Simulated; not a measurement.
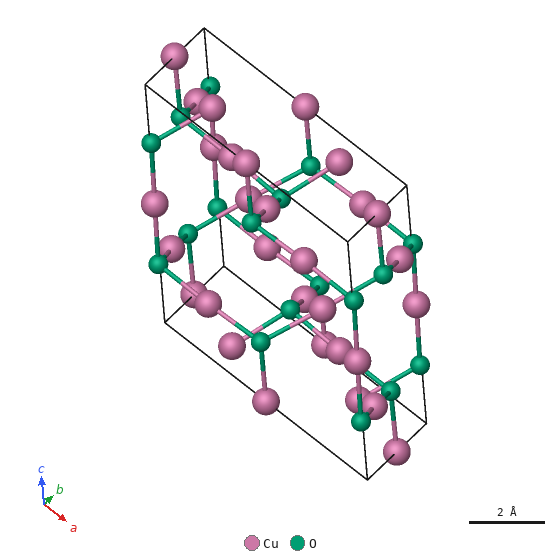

Ball-and-stick representation of a periodic structure, projected slightly off an axis. The lines enclose the supercell; boundary atoms appear with their images. The host is Cu$_{2}$O, in a cell of 24 sites, and the cell carries a charge of -1.

Identify the point defect.

Answer. A copper vacancy. Around the empty site lie two O at about 1.7 Å.

Level of theory and settings: unnamed code, DFT PBE, scalar-relativistic, plane waves, PAW, 420 eV cutoff, 3×3×3 k-mesh, Gaussian smearing of 0.02 eV, collinear spins.

Does the defective cell carry a moment?

Answer. No net moment in this solution.

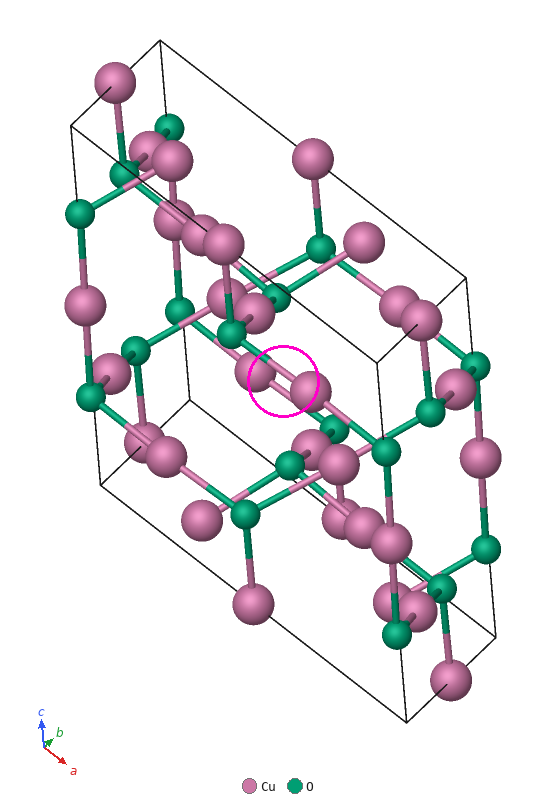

The same cell with a ring at the defect's site.

The atoms were relaxed in the host's cell with DFT PBE, scalar-relativistic, plane waves, PAW.

The PBE relaxation behind this (23 atoms in its input) took 4 min of wall time on 4 threads of Intel Xeon at 2.7 GHz, with a peak memory of 2.3 GiB. The machine was shared, and the program was a development build.
